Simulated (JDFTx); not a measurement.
# AlAs (F-43m) in JDFTx: reference runs

How does AlAs come out in PBE? The cell is run as given and disturbed.

All numbers are computed with JDFTx 1.7.0 (patched build); they aren't measurements. Logs are shortened: lines on timing, memory, paths and dates and some standing lists are left out, and cuts for length are marked. The log counts tension as positive stress, the text compression.

## (1) The crystal as given

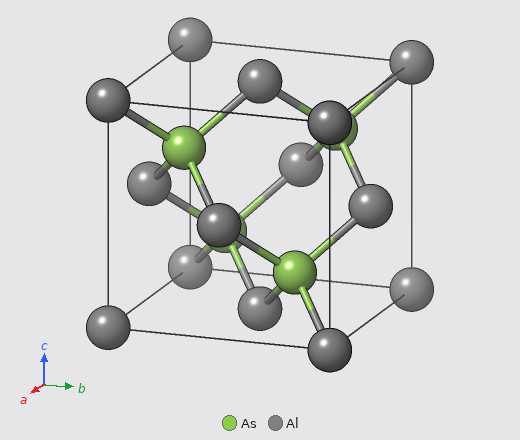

The structure, seen slightly off an axis (arsenic green, aluminium grey).

## (2) Single point, PBE

AlAs.in

```
lattice \
    0.0000000000     5.3486808231     5.3486808231 \
    5.3486808231     0.0000000000     5.3486808231 \
    5.3486808231     5.3486808231     0.0000000000
coords-type Lattice
ion As     0.7500000000     0.7500000000     0.7500000000 1
ion Al     0.0000000000     0.0000000000     0.0000000000 1

ion-species pseudo/As.upf
ion-species pseudo/Al.upf
elec-cutoff 42
elec-ex-corr gga-PBE
kpoint-folding 8 8 8
elec-smearing Fermi 0.0018374661
elec-n-bands 15
electronic-SCF nIterations 100 energyDiffThreshold 1e-08
electronic-minimize nIterations 30 energyDiffThreshold 1e-7
converge-empty-states yes
forces-output-coords Cartesian

dump-name run.$VAR
dump End Ecomponents EigStats BandEigs Kpoints Forces Stress
```

Potentials or basis: PseudoDojo-SR-PBE-0.5-standard.

Started as:

```bash
$ jdftx -c 1 -i AlAs.in -o AlAs.out
```

Output:

```text
*************** JDFTx 1.7.0 (patched build) ***************

Input parsed successfully to the following command list (including defaults):
[... the input with its defaults ...]

---------- Setting up symmetries ----------

Found 48 point-group symmetries of the bravais lattice
Found 24 space-group symmetries with basis
Applied RMS atom displacement 0 bohrs to make symmetries exact.

---------- Initializing the Grid ----------
R =
[            0      5.34868      5.34868  ]
[      5.34868            0      5.34868  ]
[      5.34868      5.34868            0  ]
unit cell volume = 306.034
G =
[  -0.587358   0.587358   0.587358  ]
[   0.587358  -0.587358   0.587358  ]
[   0.587358   0.587358  -0.587358  ]
Minimum fftbox size, Smin = [  48  48  48  ]
Chosen fftbox size, S = [  48  48  48  ]

---------- Exchange Correlation functional ----------
Initalized PBE GGA exchange.
Initalized PBE GGA correlation.

---------- Setting up pseudopotentials ----------
Width of ionic core gaussian charges (only for fluid interactions / plotting) set to 0

Reading pseudopotential file 'pseudo/As.upf':
  'As' pseudopotential, 'PBE' functional
  Generated using ONCVPSP code by D. R. Hamann
  15 valence electrons, 3 orbitals, 6 projectors, 1001 radial grid points, with lMax = 2
    3D    l: 2   occupation: 10.0   eigenvalue: -1.493697
    4S    l: 0   occupation:  2.0   eigenvalue: -0.532653
    4P    l: 1   occupation:  3.0   eigenvalue: -0.190913
  Core radius for overlap checks: 1.74 bohrs.

Reading pseudopotential file 'pseudo/Al.upf':
  'Al' pseudopotential, 'PBE' functional
  Generated using ONCVPSP code by D. R. Hamann
  3 valence electrons, 2 orbitals, 6 projectors, 1001 radial grid points, with lMax = 2
    3S    l: 0   occupation:  2.0   eigenvalue: -0.284914
    3P    l: 1   occupation:  1.0   eigenvalue: -0.099668
  Core radius for overlap checks: 1.74 bohrs.

Initialized 2 species with 2 total atoms.

Folded 1 k-points by 8x8x8 to 512 k-points.

---------- Setting up k-points, bands, fillings ----------
Adding inversion symmetry to k-mesh for non-inversion-symmetric unit cell.
Reduced to 29 k-points under symmetry.
Computing the number of bands and number of electrons
Calculating initial fillings.
nElectrons:  18.000000   nBands: 15   nStates: 29

----- Setting up reduced wavefunction bases (one per k-point) -----
average nbasis = 3978.213 , ideal nbasis = 3978.671

---------- Setting up ewald sum ----------
Optimum gaussian width for ewald sums = 2.429278 bohr.
Real space sum over 1331 unit cells with max indices [  5  5  5  ]
Reciprocal space sum over 2197 terms with max indices [  6  6  6  ]

---------- Allocating electronic variables ----------
Initializing wave functions:  linear combination of atomic orbitals
Note: number of bands (15) exceeds available atomic orbitals (13)
As pseudo-atom occupations:   s ( 2 )  p ( 3 )  d ( 10 )
Al pseudo-atom occupations:   s ( 2 )  p ( 1 )
	FillingsUpdate:  mu: +0.300000000  nElectrons: 18.000000
LCAOMinimize: Iter:   0  F: -98.0102480106016429  |grad|_K:  2.087e-03  alpha:  1.000e+00
	FillingsUpdate:  mu: +0.291513728  nElectrons: 18.000000
LCAOMinimize: Iter:   1  F: -98.0179444161818196  |grad|_K:  3.827e-05  alpha:  5.232e-01  linmin: -3.109e-01  cgtest:  7.930e-01
LCAOMinimize: Encountered beta<0, resetting CG.
	FillingsUpdate:  mu: +0.291357511  nElectrons: 18.000000
LCAOMinimize: Iter:   2  F: -98.0179474190995421  |grad|_K:  1.030e-05  alpha:  6.286e-01  linmin:  8.977e-05  cgtest:  1.389e-03
	FillingsUpdate:  mu: +0.291403339  nElectrons: 18.000000
LCAOMinimize: Iter:   3  F: -98.0179477031332311  |grad|_K:  3.530e-07  alpha:  8.212e-01  linmin: -1.859e-03  cgtest:  2.191e-02
	FillingsUpdate:  mu: +0.291402442  nElectrons: 18.000000
LCAOMinimize: Iter:   4  F: -98.0179477035213296  |grad|_K:  1.956e-08  alpha:  9.550e-01  linmin: -4.979e-03  cgtest:  7.946e-03
LCAOMinimize: Converged (|Delta F|<1.000000e-06 for 2 iters).

-------- Electronic minimization -----------
Will mix electronic density at each iteration.
	FillingsUpdate:  mu: +0.291402442  nElectrons: 18.000000
	FillingsUpdate:  mu: +0.261779380  nElectrons: 18.000000
SCF: Cycle:  0   F: -98.066305392776428   dF: -4.836e-02   |Residual|: 5.108e-02   |deigs|: 1.447e-01
	FillingsUpdate:  mu: +0.262003223  nElectrons: 18.000000
SCF: Cycle:  1   F: -98.067514483396948   dF: -1.209e-03   |Residual|: 2.862e-02   |deigs|: 1.025e-02
	FillingsUpdate:  mu: +0.264465632  nElectrons: 18.000000
SCF: Cycle:  2   F: -98.067744583080540   dF: -2.301e-04   |Residual|: 5.018e-03   |deigs|: 3.154e-03
	FillingsUpdate:  mu: +0.265068880  nElectrons: 18.000000
SCF: Cycle:  3   F: -98.067768019830652   dF: -2.344e-05   |Residual|: 2.211e-03   |deigs|: 2.736e-03
	FillingsUpdate:  mu: +0.265476837  nElectrons: 18.000000
SCF: Cycle:  4   F: -98.067770879901246   dF: -2.860e-06   |Residual|: 8.123e-04   |deigs|: 4.535e-04
	FillingsUpdate:  mu: +0.265518127  nElectrons: 18.000000
SCF: Cycle:  5   F: -98.067771309626210   dF: -4.297e-07   |Residual|: 2.949e-04   |deigs|: 1.853e-04
	FillingsUpdate:  mu: +0.265606192  nElectrons: 18.000000
SCF: Cycle:  6   F: -98.067771428309982   dF: -1.187e-07   |Residual|: 7.138e-05   |deigs|: 1.378e-04
	FillingsUpdate:  mu: +0.265610429  nElectrons: 18.000000
SCF: Cycle:  7   F: -98.067771448578014   dF: -2.027e-08   |Residual|: 3.241e-05   |deigs|: 9.900e-05
	FillingsUpdate:  mu: +0.265611392  nElectrons: 18.000000
SCF: Cycle:  8   F: -98.067771456523218   dF: -7.945e-09   |Residual|: 1.664e-05   |deigs|: 8.071e-04
	FillingsUpdate:  mu: +0.265611261  nElectrons: 18.000000
SCF: Cycle:  9   F: -98.067771458428453   dF: -1.905e-09   |Residual|: 3.248e-06   |deigs|: 3.663e-04
SCF: Converged (|Delta E|<1.000000e-08 for 2 iters).

Setting wave functions to eigenvectors of Hamiltonian
Converging empty states (this may take a while):
EmptyStates: None of the convergence criteria satisfied.
|deigs|: 4.319e-04

# Stress tensor in Cartesian coordinates [Eh/a0^3]:
[  -8.7384e-05            0            0  ]
[            0  -8.7384e-05            0  ]
[            0            0  -8.7384e-05  ]

# Ionic positions in lattice coordinates:
ion As   0.750000000000000   0.750000000000000   0.750000000000000 1
ion Al   0.000000000000000   0.000000000000000   0.000000000000000 1

# Forces in Cartesian coordinates:
force As   0.000000000000000   0.000000000000000  -0.000000000000000 1
force Al   0.000000000000000   0.000000000000000   0.000000000000000 1

# Energy components:
   Eewald =      -53.5193630221845709
       EH =       37.4568535696909137
     Eloc =      -92.6617708872577452
      Enl =      -51.8497953047951015
      Exc =      -24.8543835748323296
 Exc_core =       10.3520515600990493
       KE =       77.0086362012994528
-------------------------------------
     Etot =      -98.0677714579803137
       TS =        0.0000000004481437
-------------------------------------
        F =      -98.0677714584284530

IonicMinimize: Iter:   0  F: -98.067771458428453  |grad|_K:  3.548e-36
IonicMinimize: Converged (|grad|_K<1.000000e-04).

#--- Lowdin population analysis ---
# oxidation-state As -0.275
# oxidation-state Al +0.328

Dumping 'run.eigStats' ...
	eMin: -1.027491 at state 20 ( [ +0.000000 +0.500000 +0.500000 ] spin 0 )
	HOMO: +0.238882 at state 0 ( [ +0.000000 +0.000000 +0.000000 ] spin 0 )
	mu  : +0.265612
	LUMO: +0.291777 at state 20 ( [ +0.000000 +0.500000 +0.500000 ] spin 0 )
	eMax: +0.704297 at state 20 ( [ +0.000000 +0.500000 +0.500000 ] spin 0 )
	HOMO-LUMO gap: +0.052894
	Optical gap  : +0.075187 at state 0 ( [ +0.000000 +0.000000 +0.000000 ] spin 0 )
WARNING: the last solve of the electrons (or of bands or displaced states from it) ended unconverged.
Done!
[note: mu as printed may lie anywhere between the filled and the empty levels]
```

It took 81 s on 1 thread of Arm Neoverse V2, shared host; peak memory 0.13 GiB.

What came out:

```yaml
Free_energy: -2668.5600 eV
Pressure: 2.6 GPa
Band_gap_on_the_k_mesh: 1.44 eV, indirect (least direct gap 2.05 eV)
Loewdin_charges: As -0.28; Al +0.33 e
```

Caveat: the empty levels aren't tightly converged. As with any semilocal functional, this PBE gap is likely too small.

## (3) Single point, PBE (atoms moved at random, drawn with an rms of 0.05 Å)

AlAs.in, as its differences from that of step 2:

```diff
@@ -5,4 +5,4 @@
 coords-type Lattice
-ion As     0.7500000000     0.7500000000     0.7500000000 1
-ion Al     0.0000000000     0.0000000000     0.0000000000 1
+ion As     0.7472910000     0.7518220000     0.7376560000 1
+ion Al    -0.0028870000    -0.0117860000     0.0060310000 1
```

Potentials or basis: PseudoDojo-SR-PBE-0.5-standard.

Started as:

```bash
$ jdftx -c 1 -i AlAs.in -o AlAs.out
```

Output:

```text
*************** JDFTx 1.7.0 (patched build) ***************

Input parsed successfully to the following command list (including defaults):
[... the input with its defaults ...]

---------- Setting up symmetries ----------

Found 48 point-group symmetries of the bravais lattice
Found 1 space-group symmetries with basis
Applied RMS atom displacement 0 bohrs to make symmetries exact.

---------- Initializing the Grid ----------
R =
[            0      5.34868      5.34868  ]
[      5.34868            0      5.34868  ]
[      5.34868      5.34868            0  ]
unit cell volume = 306.034
G =
[  -0.587358   0.587358   0.587358  ]
[   0.587358  -0.587358   0.587358  ]
[   0.587358   0.587358  -0.587358  ]
Minimum fftbox size, Smin = [  48  48  48  ]
Chosen fftbox size, S = [  48  48  48  ]

---------- Exchange Correlation functional ----------
Initalized PBE GGA exchange.
Initalized PBE GGA correlation.

---------- Setting up pseudopotentials ----------
Width of ionic core gaussian charges (only for fluid interactions / plotting) set to 0

Reading pseudopotential file 'pseudo/As.upf':
  'As' pseudopotential, 'PBE' functional
  Generated using ONCVPSP code by D. R. Hamann
  15 valence electrons, 3 orbitals, 6 projectors, 1001 radial grid points, with lMax = 2
    3D    l: 2   occupation: 10.0   eigenvalue: -1.493697
    4S    l: 0   occupation:  2.0   eigenvalue: -0.532653
    4P    l: 1   occupation:  3.0   eigenvalue: -0.190913
  Core radius for overlap checks: 1.74 bohrs.

Reading pseudopotential file 'pseudo/Al.upf':
  'Al' pseudopotential, 'PBE' functional
  Generated using ONCVPSP code by D. R. Hamann
  3 valence electrons, 2 orbitals, 6 projectors, 1001 radial grid points, with lMax = 2
    3S    l: 0   occupation:  2.0   eigenvalue: -0.284914
    3P    l: 1   occupation:  1.0   eigenvalue: -0.099668
  Core radius for overlap checks: 1.74 bohrs.

Initialized 2 species with 2 total atoms.

Folded 1 k-points by 8x8x8 to 512 k-points.

---------- Setting up k-points, bands, fillings ----------
Adding inversion symmetry to k-mesh for non-inversion-symmetric unit cell.
Reduced to 260 k-points under symmetry.
Computing the number of bands and number of electrons
Calculating initial fillings.
nElectrons:  18.000000   nBands: 15   nStates: 260

----- Setting up reduced wavefunction bases (one per k-point) -----
average nbasis = 3978.213 , ideal nbasis = 3978.671

---------- Setting up ewald sum ----------
Optimum gaussian width for ewald sums = 2.429278 bohr.
Real space sum over 1331 unit cells with max indices [  5  5  5  ]
Reciprocal space sum over 2197 terms with max indices [  6  6  6  ]

---------- Allocating electronic variables ----------
Initializing wave functions:  linear combination of atomic orbitals
Note: number of bands (15) exceeds available atomic orbitals (13)
As pseudo-atom occupations:   s ( 2 )  p ( 3 )  d ( 10 )
Al pseudo-atom occupations:   s ( 2 )  p ( 1 )
	FillingsUpdate:  mu: +0.305195681  nElectrons: 18.000000
LCAOMinimize: Iter:   0  F: -98.0088456646081312  |grad|_K:  7.010e-04  alpha:  1.000e+00
	FillingsUpdate:  mu: +0.294297703  nElectrons: 18.000000
LCAOMinimize: Iter:   1  F: -98.0166314546905113  |grad|_K:  1.408e-05  alpha:  5.227e-01  linmin: -3.448e-01  cgtest:  7.514e-01
LCAOMinimize: Encountered beta<0, resetting CG.
	FillingsUpdate:  mu: +0.294108009  nElectrons: 18.000000
LCAOMinimize: Iter:   2  F: -98.0166352029412877  |grad|_K:  3.861e-06  alpha:  6.464e-01  linmin:  1.859e-04  cgtest:  5.947e-04
	FillingsUpdate:  mu: +0.294159176  nElectrons: 18.000000
LCAOMinimize: Iter:   3  F: -98.0166355405769423  |grad|_K:  2.534e-07  alpha:  7.745e-01  linmin: -9.404e-04  cgtest:  1.047e-02
	FillingsUpdate:  mu: +0.294158971  nElectrons: 18.000000
LCAOMinimize: Iter:   4  F: -98.0166355422392428  |grad|_K:  2.501e-08  alpha:  8.839e-01  linmin: -2.711e-05  cgtest: -8.072e-03
LCAOMinimize: Converged (|Delta F|<1.000000e-06 for 2 iters).

-------- Electronic minimization -----------
Will mix electronic density at each iteration.
	FillingsUpdate:  mu: +0.294158971  nElectrons: 18.000000
	FillingsUpdate:  mu: +0.263689019  nElectrons: 18.000000
SCF: Cycle:  0   F: -98.065451997396679   dF: -4.882e-02   |Residual|: 5.208e-02   |deigs|: 1.455e-01
	FillingsUpdate:  mu: +0.263811310  nElectrons: 18.000000
SCF: Cycle:  1   F: -98.066709536366233   dF: -1.258e-03   |Residual|: 2.908e-02   |deigs|: 8.883e-03
	FillingsUpdate:  mu: +0.266045904  nElectrons: 18.000000
SCF: Cycle:  2   F: -98.066954742971618   dF: -2.452e-04   |Residual|: 5.087e-03   |deigs|: 3.348e-03
	FillingsUpdate:  mu: +0.266718261  nElectrons: 18.000000
SCF: Cycle:  3   F: -98.066978544465627   dF: -2.380e-05   |Residual|: 2.188e-03   |deigs|: 2.687e-03
	FillingsUpdate:  mu: +0.267131242  nElectrons: 18.000000
SCF: Cycle:  4   F: -98.066981440445417   dF: -2.896e-06   |Residual|: 8.396e-04   |deigs|: 5.679e-04
	FillingsUpdate:  mu: +0.267174396  nElectrons: 18.000000
SCF: Cycle:  5   F: -98.066981866445985   dF: -4.260e-07   |Residual|: 2.964e-04   |deigs|: 3.199e-04
	FillingsUpdate:  mu: +0.267261022  nElectrons: 18.000000
SCF: Cycle:  6   F: -98.066981992750456   dF: -1.263e-07   |Residual|: 7.417e-05   |deigs|: 2.845e-04
	FillingsUpdate:  mu: +0.267265110  nElectrons: 18.000000
SCF: Cycle:  7   F: -98.066982014564374   dF: -2.181e-08   |Residual|: 2.353e-05   |deigs|: 2.668e-04
	FillingsUpdate:  mu: +0.267266787  nElectrons: 18.000000
SCF: Cycle:  8   F: -98.066982022929935   dF: -8.366e-09   |Residual|: 1.058e-05   |deigs|: 5.138e-04
	FillingsUpdate:  mu: +0.267266856  nElectrons: 18.000000
SCF: Cycle:  9   F: -98.066982025164293   dF: -2.234e-09   |Residual|: 3.343e-06   |deigs|: 2.894e-04
SCF: Converged (|Delta E|<1.000000e-08 for 2 iters).

Setting wave functions to eigenvectors of Hamiltonian
Converging empty states (this may take a while):
EmptyStates: None of the convergence criteria satisfied.
|deigs|: 1.106e-03

# Stress tensor in Cartesian coordinates [Eh/a0^3]:
[ -9.33731e-05 -4.14475e-05  5.36606e-05  ]
[ -4.14475e-05 -8.96099e-05   1.8548e-05  ]
[  5.36606e-05   1.8548e-05 -9.13791e-05  ]

# Ionic positions in lattice coordinates:
ion As   0.747291000000000   0.751822000000000   0.737656000000000 1
ion Al  -0.002887000000000  -0.011786000000000   0.006031000000000 1

# Forces in Cartesian coordinates:
force As   0.003597474447369   0.009825000943347  -0.007625858413403 1
force Al  -0.003588340477073  -0.009814675399960   0.007613606606757 1

# Energy components:
   Eewald =      -53.5143757383504308
       EH =       37.4602395422461356
     Eloc =      -92.6704345899101014
      Enl =      -51.8485715591472740
      Exc =      -24.8545603873940593
 Exc_core =       10.3520513720712426
       KE =       77.0086693365613257
-------------------------------------
     Etot =      -98.0669820239231740
       TS =        0.0000000012411168
-------------------------------------
        F =      -98.0669820251642932

IonicMinimize: Iter:   0  F: -98.066982025164293  |grad|_K:  7.470e-03
IonicMinimize: None of the convergence criteria satisfied after 0 iterations.

#--- Lowdin population analysis ---
# oxidation-state As -0.276
# oxidation-state Al +0.329

Dumping 'run.eigStats' ...
	eMin: -1.027833 at state 0 ( [ +0.000000 +0.000000 +0.000000 ] spin 0 )
	HOMO: +0.244637 at state 0 ( [ +0.000000 +0.000000 +0.000000 ] spin 0 )
	mu  : +0.267267
	LUMO: +0.291217 at state 230 ( [ +0.500000 +0.000000 +0.500000 ] spin 0 )
	eMax: +0.705268 at state 230 ( [ +0.500000 +0.000000 +0.500000 ] spin 0 )
	HOMO-LUMO gap: +0.046580
	Optical gap  : +0.069322 at state 0 ( [ +0.000000 +0.000000 +0.000000 ] spin 0 )
WARNING: the last solve of the electrons (or of bands or displaced states from it) ended unconverged.
Done!
[note: mu as printed may lie anywhere between the filled and the empty levels]
```

Run time: 12 min. Hardware: 1 thread of Arm Neoverse V2, shared host; peak memory 0.85 GiB.

Results:

* Free energy: -2668.5385 eV
* Pressure: 2.7 GPa
* Largest force: 0.666 eV/Å
* Band gap on the k mesh: 1.27 eV, indirect (least direct gap 1.89 eV)
* Loewdin charges: As -0.28; Al +0.33 e

Forces in eV/Å, atoms in the order of the input:
```
As   0.185  0.505 -0.392
Al  -0.185 -0.505  0.392
```

Caveat: forces may be off by hundredths of an eV/Å; the empty levels aren't tightly converged. A k mesh can miss the band edges.
